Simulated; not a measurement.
**Ta8N9: geometry relaxation (part 4 of 4)**

Ta8N9 (slab, 34 atoms in the cell); DFT PBE+D3(BJ), scalar-relativistic, plane waves, PAW, no spin polarisation; cutoff 420 eV, 4×3×1 k-mesh, Gaussian smearing of 0.1 eV. The structure derives from an entry of the Crystallography Open Database. The input holds or restrains some coordinates. It belongs to a series of runs on one base structure; here: 1 N2 a cell, tilted, over a hollow Ta-N site.

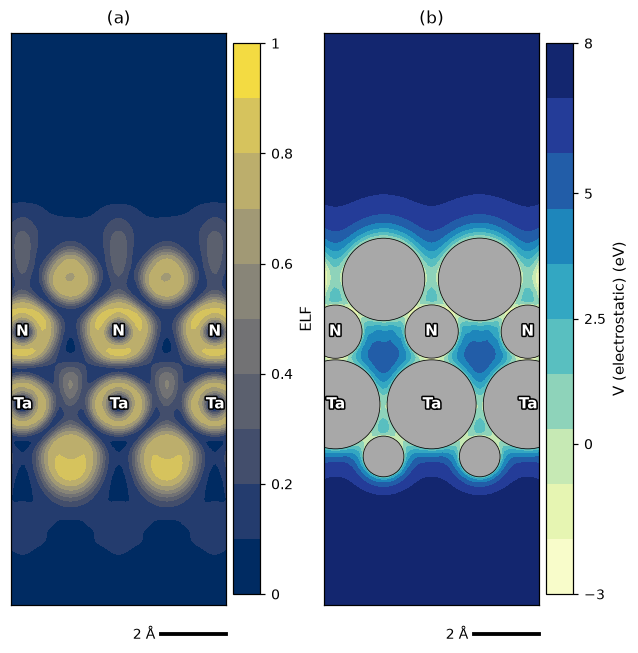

**Figure 1.** (a) ELF; (b) electrostatic potential energy of an electron on the (010) plane of the calculation cell, a cut from vacuum to vacuum. Grey discs, where drawn, cover atomic cores. Atoms in the plane: Ta and N. Ta–N (2.22 Å): the ELF is about 0.20 at the midpoint; a polar contact without a shared pair, in a metal. The strong features right at Ta lie inside the PAW spheres (semicore, d or f shells) and say nothing about bonding. The fields are those of the smooth PAW valence density.

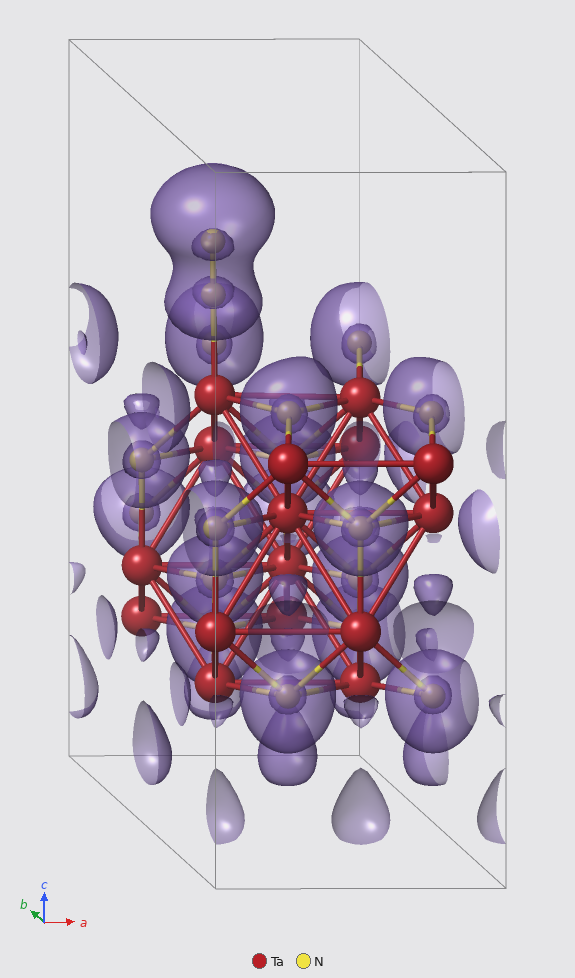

**Figure 2.** Isosurface of the electron localisation function at 0.6 (purple), seen at an oblique angle. Only the valence region is drawn (cores and ρ < 0.01 e/Å³ removed). Sticks mark near contacts. Profiles from the grid: N–N (1.12 Å): the ELF peaks at about 0.85 between the atoms (inside overlapping PAW spheres, so only a guide); a double or triple bond. Ta–N (2.07 Å): the ELF is about 0.30 at the midpoint; no shared pair; the contact is polar.

Results in brief

| quantity | value |
| --- | --- |
| outcome | converged under the restraints of the input |
| electrons treated | 298 |
| free energy | −165858.7299 eV |
| work function, top face | 4.05 eV |
| work function, bottom face | 4.20 eV |
| Fermi energy | 3.653 eV |
| gap on the k-point mesh | none (metallic) |
| final volume | 1115.56 Å³ |
| work function (upper face) | 4.05 eV |
| largest force (length of the vector) at the end, held atoms and coordinates included | 0.721 eV/Å |
| wall time | 25 min (CPU time 1.7 h) |
| peak memory | 4 GiB |

The program warns: the exchange-correlation potential is rough where the density is thin. Spin–orbit coupling is left out, which matters for Ta.

Hardware used: 4 threads of Arm Neoverse V2. The host was shared, and the program was a development build.
